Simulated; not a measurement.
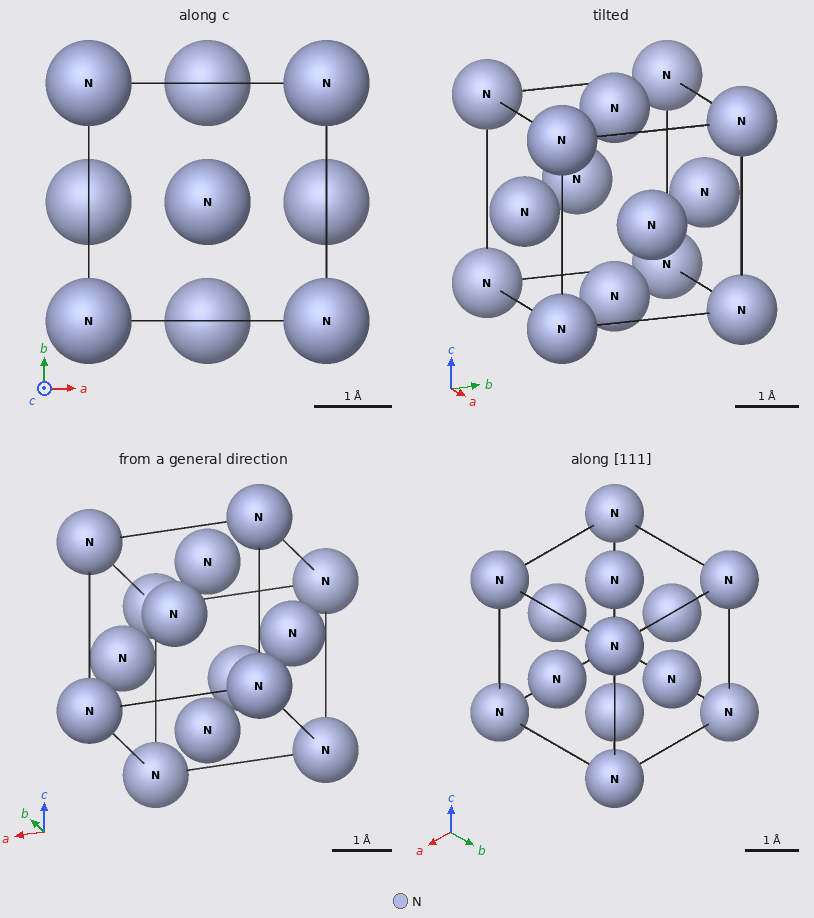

Shown here is a spheres-only view of the crystal, taken along the c axis, slightly off an axis, from a general direction and along [111]. Thin lines show the conventional unit cell, with boundary atoms drawn in all their periodic places.

Cell dimensions are a = 3.11 Å, b = 3.11 Å, c = 3.11 Å, α = 90.00°, β = 90.00°, γ = 90.00°.

How many atoms count towards one cell?

Answer. 4 (nitrogen), counting shared atoms by their share.

What kind of lattice is this?

Answer. Face-centred cubic.

Which space group does it belong to?

Answer. Fm-3m (No. 225), with N on 4a.

Which prototype does it follow?

Answer. Face-centred cubic (Cu type).

The cell started as a structure listed in the Materials Project. Earlier steps of the study may have refined or changed the cell and positions. An electronic-structure calculation with the program was run on it.

At this level of theory the cell isn't at rest (stretched, at -12 GPa), so its distances can differ from those at equilibrium, the more so the softer the solid.

Time and hardware: the LDA single point behind this took 3 s of wall time on one thread (processor not recorded). The command was `dft run input.yaml --threads 1 --pin off --max-ram 1228MiB --backend cpu --events-out ev --progress --plain --runs-dir out`. The program was a development build.
